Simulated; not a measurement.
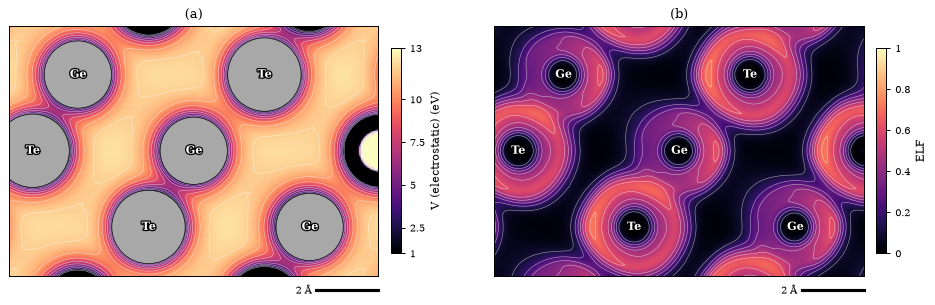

GeTe. (a) electrostatic potential (local pseudopotential plus Hartree) felt by an electron; (b) electron localisation function on the (110) plane of the conventional cell. Grey discs cover the atomic cores in the potential map.

Space group R3m; a structure from a database of computed crystals, not necessarily the ambient phase.

Level of theory: DFT, PBE, PAW with the program's default frozen-core files, scalar-relativistic.

**What do the fields say about this system?**

- The plane passes through Ge and Te nuclei.
- Ge–Te (2.85 Å): the ELF peaks at about 0.70 in the valence shell of Te, 1.3 Å from its nucleus, and is about 0.65 at the midpoint.
- Outside the cores the potential energy rises away from the atoms and is highest about 2.5 Å from the nearest atoms; its zero is arbitrary.

The run behind this (2 atoms in its input) took 16 s of wall time on one thread of Intel Xeon Platinum 8488C (Sapphire Rapids), with a peak memory of 0.48 GiB. The host was shared with other jobs. The program was a development build.
